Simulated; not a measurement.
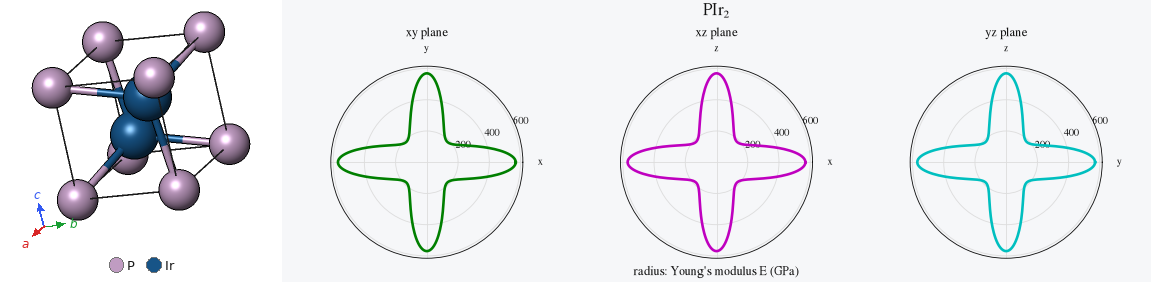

Calculation: elastic stress-strain coefficients at zero temperature from small strains of the given cell, Voigt order xx yy zz yz xz xy, Cartesian axes of the cell vectors; plane waves with PAW datasets, Γ-centred k mesh. Level: PBEsol, no spin polarisation.

- wave cutoff: 420 eV
- k mesh: 14×14×14
- occupations: Fermi–Dirac
- smearing width: 0.15 eV
- ions: relaxed
- strain amplitude: 0.005

The given structure:
```
CELL_PARAMETERS angstrom
0.00000 2.76691 2.76691
2.76691 0.00000 2.76691
2.76691 2.76691 0.00000
ATOMIC_POSITIONS crystal
P 0.00000 0.00000 0.00000
Ir 0.25000 0.25000 0.25000
Ir 0.75000 0.75000 0.75000
```

Caption: Young's modulus as a function of direction in the xy, xz and yz planes for PIr₂, space group Fm-3m (No. 225). The cell is drawn beside the plot.

Over all directions E runs from 151 to 569 GPa, a ratio of 3.8, a strong anisotropy. E is 569 GPa along x, y and z alike, and 151 GPa along the body diagonal x + y + z. The Hill averages are K = 304 GPa and G = 103 GPa, Poisson's ratio 0.35; K/G = 2.96, above Pugh's empirical 1.75, a sign of ductile behaviour in a metal.

Note: metal sensitive to the k mesh.

Run time: the PBEsol elastic-constant run behind this (3 atoms in its input) took 2 min on one thread of Intel Xeon Platinum 8375C (Ice Lake), with a peak memory of 0.69 GiB. Command: `dft run input.yaml --threads 1 --pin off --max-ram 4096MiB --backend cpu --events-out ev --progress --plain --runs-dir out`. The host was shared with other jobs. The program was a development build.
